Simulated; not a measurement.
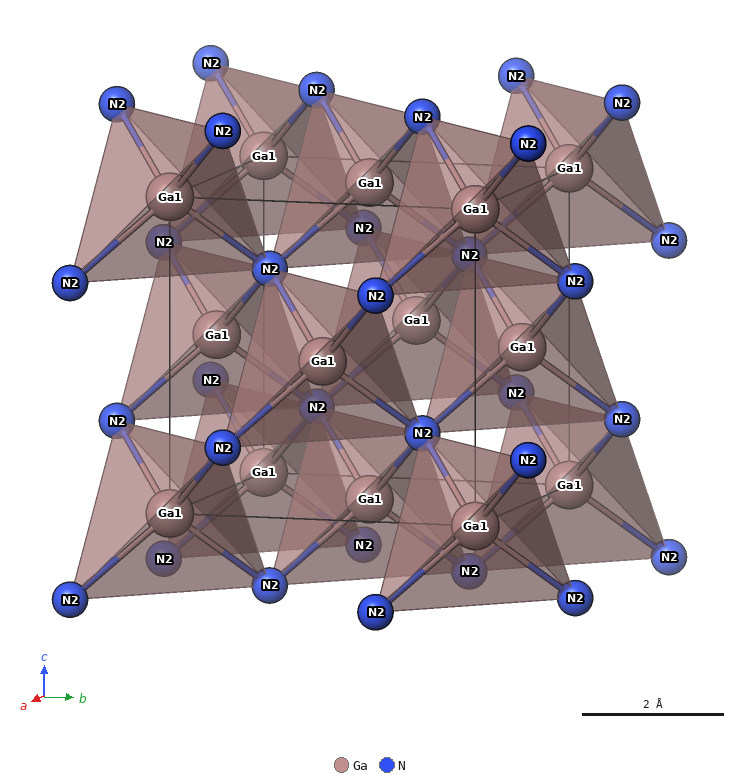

Fig. 1: The structure (polyhedral view of the cell 4 times as large as that of the calculation, set on its symmetry axes, seen slightly off an axis; polyhedra are completed across the faces of the cell; atoms are numbered from 1 in the order of the input).

## Two runs on GaN

System: GaN (F-43m, 2 atoms in the cell).
Method of run 1: DFT PBE, scalar-relativistic, plane waves, PAW, no spin polarisation.

The structure derives from a Materials Project entry. Text and figures count atoms from 1; the logs count them from 0 in places.

Input, run 1:
```yaml
crystal:
  lattice:
    - [0.0, 2.2742384873, 2.2742384873]
    - [2.2742384873, 0.0, 2.2742384873]
    - [2.2742384873, 2.2742384873, 0.0]
  atoms:
    - { symbol: Ga, position: [0.0, 0.0, 0.0] }
    - { symbol: "N", position: [0.75, 0.75, 0.75] }
basis:
  ecutwfc: 420
kpoints:
  mp_grid: { grid: [10, 10, 10] }
hamiltonian:
  xc: pbe
scf:
  occupations: { method: gaussian, width: 0.05 }
output:
  forces: true
  stress: true
  eigenvalues: true
```

Command:
```bash
dft run input.yaml --threads 1 --pin off --max-ram 2560MiB --backend cpu --events-out ev --progress --plain --runs-dir out
```

Hardware: 1 thread of Intel Xeon (Granite Rapids), 32 GiB of memory available, shared host.

Output, shortened to warnings, some set-up lines, iterations and results (run 1):
```
Basis set: ecut = 420 eV, 459 PW (Γ), exchange–correlation on 48×48×48 points (8 copies of the dense FFT grid, shifted against one another)
Symmetry: 24 space group operations
k-points: 47 of 1000 (time reversal used)
Initial density: superposition of atomic densities (neutral atoms: chi_scale 0, normalization atom), corrected by the library's trained network
[...]
SCF iter   1: F=—  HF=-4167.907610 eV  |F-HF|=—  |Δ(HF+E_count)|=         —  Δρ=6.61e-4  dr2=4.94e-5  ethr=1.77e-3  ⟨swp⟩=5.0  Hψ=3199  notcnv=0
SCF iter   2: F=—  HF=-4167.907893 eV  |F-HF|=—  |Δ(HF+E_count)|=   2.83e-4  Δρ=3.62e-4  dr2=1.35e-5  ethr=2.74e-7  ⟨swp⟩=2.5  Hψ=1444  notcnv=0
SCF iter   3: F=—  HF=-4167.907938 eV  |F-HF|=—  |Δ(HF+E_count)|=   4.43e-5  Δρ=1.11e-4  dr2=1.09e-6  ethr=7.51e-8  ⟨swp⟩=2.0  Hψ=1034  notcnv=0
SCF iter   4: F=—  HF=-4167.907941 eV  |F-HF|=—  |Δ(HF+E_count)|=   3.01e-6  Δρ=2.85e-5  dr2=1.06e-7  ethr=6.06e-9  ⟨swp⟩=2.0  Hψ=1034  notcnv=0
SCF iter   5: F=-4167.907941 eV  HF=-4167.907941 eV  |F-HF|=2.89e-8  |Δ(HF+E_count)|=   1.01e-7  Δρ=1.15e-5  dr2=1.19e-8  ethr=5.91e-10  ⟨swp⟩=2.0  Hψ=1034  notcnv=0
SCF iter   6: F=-4167.907941 eV  HF=-4167.907941 eV  |F-HF|=2.75e-10  |Δ(HF+E_count)|=   3.17e-8  Δρ=2.78e-6  dr2=7.60e-10  ethr=6.60e-11  ⟨swp⟩=1.6  Hψ=1872  notcnv=0
SCF 1 converged in 6 iterations: F = -4167.907941 eV  dr2 = 7.60e-10
SCF converged after 6 iterations
Free energy (F): -4167.907941 eV
Harris-Foulkes:  -4167.907941 eV  (|F-HF|=2.75e-10)
Internal energy: -4167.907941 eV  (E = F + TS)
E sigma→0 (E₀):  -4167.907941 eV
Fermi energy:    10.009595 eV
--- Per-component energies (eV) ---
  E_band       = -12.263636
  E_kinetic    = 246.000641
  E_local      = -1971.445171  (includes V_loc(G=0)·N_el)
  E_nonlocal   = 474.232076
  E_hartree    = 904.989975
  E_xc         = -128.406149
  E_vxc        = -133.611896  (∫ρ·V_xc dr)
  E_paw        = -2120.319580  (= ΣΔE_a)
  E_vpaw       = -437.418380  (= ΣTr[D̂ρ^β])
  E_aug_tail   = 0.000031  (compensation charges beyond the density's cutoff)
  E_ewald      = -1572.959764
  E_smearing   = -0.000000  (= −TS)
  E_closure    = 0.000000  (closes the sum)
  Σ components = -4167.907941   (vs F -4167.907941, Δ=0.00e0)
--- Forces (eV/Å), atoms counted from 1 ---
  atom   1  Ga    -0.00000000     0.00000000     0.00000000
  atom   2  N      0.00000000    -0.00000000     0.00000000
  max |Σ_I F_I| component: 4.16e-17 eV/Å
--- Stress (GPa, compression-positive) ---
        0.004096       0.000000      -0.000000
        0.000000       0.004096       0.000000
       -0.000000       0.000000       0.004096
  P = ⅓ Tr σ = 0.0041 GPa (0.041 kbar)
```

For run 2 the input was changed thus:
```diff
-  mp_grid: { grid: [10, 10, 10] }
+  mp_grid: { grid: [12, 12, 12] }
```

Predict how the results change.

The free energy of run 2 is 0.07 meV per atom lower, which measures how much it depends on this numerical setting. The number of SCF iterations is the same. The irreducible k-points go from 47 to 72.

Output, shortened to warnings, some set-up lines, iterations and results (run 2):
```
Basis set: ecut = 420 eV, 459 PW (Γ), exchange–correlation on 48×48×48 points (8 copies of the dense FFT grid, shifted against one another)
Symmetry: 24 space group operations
k-points: 72 of 1728 (time reversal used)
Initial density: superposition of atomic densities (neutral atoms: chi_scale 0, normalization atom), corrected by the library's trained network
[...]
SCF iter   1: F=—  HF=-4167.907750 eV  |F-HF|=—  |Δ(HF+E_count)|=         —  Δρ=6.66e-4  dr2=5.10e-5  ethr=1.77e-3  ⟨swp⟩=5.1  Hψ=4884  notcnv=0
SCF iter   2: F=—  HF=-4167.908029 eV  |F-HF|=—  |Δ(HF+E_count)|=   2.79e-4  Δρ=3.63e-4  dr2=1.37e-5  ethr=2.83e-7  ⟨swp⟩=2.6  Hψ=2228  notcnv=0
SCF iter   3: F=—  HF=-4167.908073 eV  |F-HF|=—  |Δ(HF+E_count)|=   4.42e-5  Δρ=1.11e-4  dr2=1.10e-6  ethr=7.64e-8  ⟨swp⟩=2.0  Hψ=1584  notcnv=0
SCF iter   4: F=—  HF=-4167.908076 eV  |F-HF|=—  |Δ(HF+E_count)|=   2.94e-6  Δρ=2.86e-5  dr2=1.07e-7  ethr=6.08e-9  ⟨swp⟩=2.0  Hψ=1584  notcnv=0
SCF iter   5: F=-4167.908076 eV  HF=-4167.908076 eV  |F-HF|=2.89e-8  |Δ(HF+E_count)|=   1.01e-7  Δρ=1.15e-5  dr2=1.19e-8  ethr=5.95e-10  ⟨swp⟩=2.0  Hψ=1584  notcnv=0
SCF iter   6: F=-4167.908076 eV  HF=-4167.908076 eV  |F-HF|=2.95e-10  |Δ(HF+E_count)|=   3.18e-8  Δρ=2.78e-6  dr2=7.54e-10  ethr=6.63e-11  ⟨swp⟩=1.6  Hψ=2870  notcnv=0
SCF 1 converged in 6 iterations: F = -4167.908076 eV  dr2 = 7.54e-10
SCF converged after 6 iterations
Free energy (F): -4167.908076 eV
Harris-Foulkes:  -4167.908076 eV  (|F-HF|=2.95e-10)
Internal energy: -4167.908076 eV  (E = F + TS)
E sigma→0 (E₀):  -4167.908076 eV
Fermi energy:    10.009492 eV
--- Per-component energies (eV) ---
  E_band       = -12.264742
  E_kinetic    = 245.999178
  E_local      = -1971.444338  (includes V_loc(G=0)·N_el)
  E_nonlocal   = 474.233452
  E_hartree    = 904.989111
  E_xc         = -128.406258
  E_vxc        = -133.611985  (∫ρ·V_xc dr)
  E_paw        = -2120.319488  (= ΣΔE_a)
  E_vpaw       = -437.418405  (= ΣTr[D̂ρ^β])
  E_aug_tail   = 0.000031  (compensation charges beyond the density's cutoff)
  E_ewald      = -1572.959764
  E_smearing   = -0.000000  (= −TS)
  E_closure    = 0.000000  (closes the sum)
  Σ components = -4167.908076   (vs F -4167.908076, Δ=0.00e0)
--- Forces (eV/Å), atoms counted from 1 ---
  atom   1  Ga    -0.00000000     0.00000000    -0.00000000
  atom   2  N      0.00000000    -0.00000000    -0.00000000
  max |Σ_I F_I| component: 3.70e-17 eV/Å
--- Stress (GPa, compression-positive) ---
        0.007407       0.000000      -0.000000
        0.000000       0.007407       0.000000
       -0.000000       0.000000       0.007407
  P = ⅓ Tr σ = 0.0074 GPa (0.074 kbar)
```

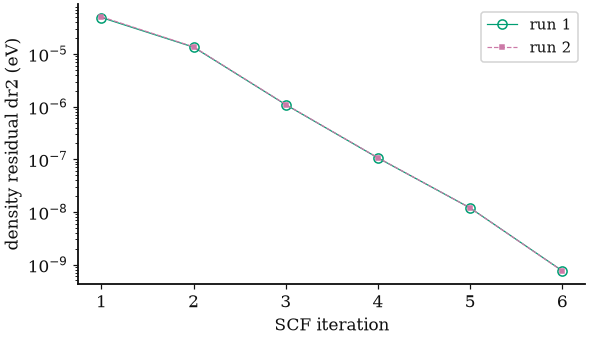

Fig. 2: Convergence of the two runs: density residual dr2 against the SCF iteration. Run 1 takes 6 iterations in all, and run 2 takes 6.

The two runs side by side:

| quantity | run 1 | run 2 |
| --- | --- | --- |
| outcome | converged | converged |
| free energy per atom (eV) | −2083.9540 | −2083.9540 |
| gap on the mesh (eV) | 1.54 | 1.54 |
| pressure (GPa) | 0.00 | 0.01 |
| largest force (eV/Å) | 0.000 | 0.000 |
| SCF iterations | 6 | 6 |
| irreducible k-points | 47 | 72 |
| plane waves at Γ | 459 | 459 |
| wall time (shared host) | 0.84 s | 1.1 s |
